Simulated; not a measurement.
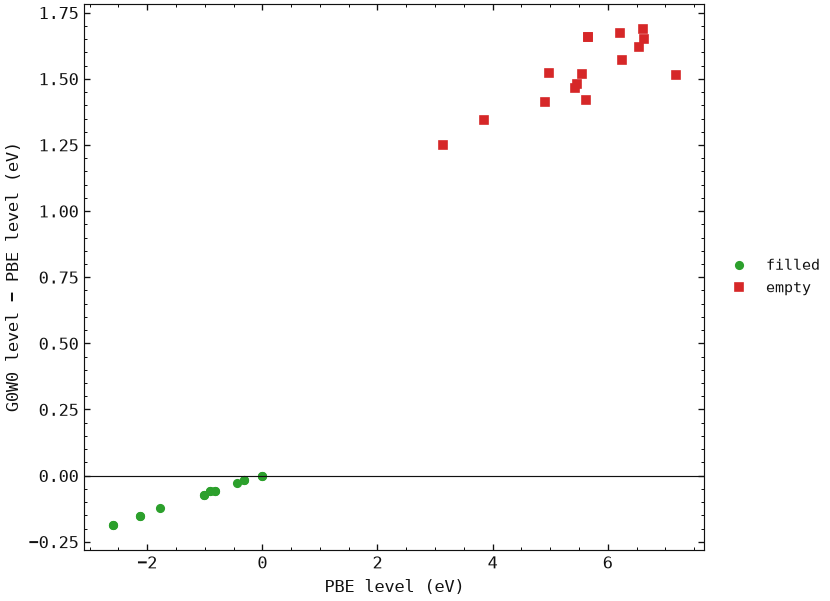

Change of each level from PBE to G0W0 against its PBE energy, both sets counted from their own valence top.

System: zincblende BeS, space group F-43m (No. 216), 2 atoms in the primitive cell, relaxed with r2SCAN; cubic a = 4.869 Å. Starting point: PBE, built-in PAW set, no spin polarisation, no spin-orbit coupling, 6×6×6 k mesh, 420 eV cutoff, fixed occupations. Many-body step: G0W0 with empty bands 86, screening cutoff 120 eV and frequency treatment contour deformation.

Question: What does G0W0 do to the gap?

Answer: Over the k points that were corrected, the smallest gap goes from 3.13 eV in PBE (Γ to X) to 4.38 eV in G0W0 (Γ to X), a change of +1.25 eV (+40 %).

Question: Is the valence band stretched or squeezed?

Answer: Down to 2.6 eV under the top, the filled levels drop by about 0.07 eV more for each eV of depth, so the valence band is stretched by about 7 %.

Question: Is the correction a rigid shift of the empty levels?

Answer: Counted from the valence top, the lowest empty level moves by +1.65 eV at Γ, +1.25 eV at X and +1.47 eV at L; over the 8 points that were corrected the shifts run from +1.25 to +1.65 eV: a spread of 0.40 eV on a mean of 1.48 eV, so one scissor shift describes this level only roughly. The top filled level also moves against the valence top, by −0.19 eV at X.

| k point | PBE direct gap (eV) | G0W0 direct gap (eV) |
| --- | --- | --- |
| Γ | 5.66 | 7.31 |
| X | 5.73 | 7.17 |
| L | 6.44 | 7.98 |

Bands, cutoffs and mesh are finite, so these values aren't at the basis limit.

Timing: the run behind this (2 atoms in its input) took 2.9 s of wall time on one NVIDIA H100 GPU, with 2 threads of AMD EPYC 7R13 (Zen 3). The host was shared, so the time is rough. The program was a development build.
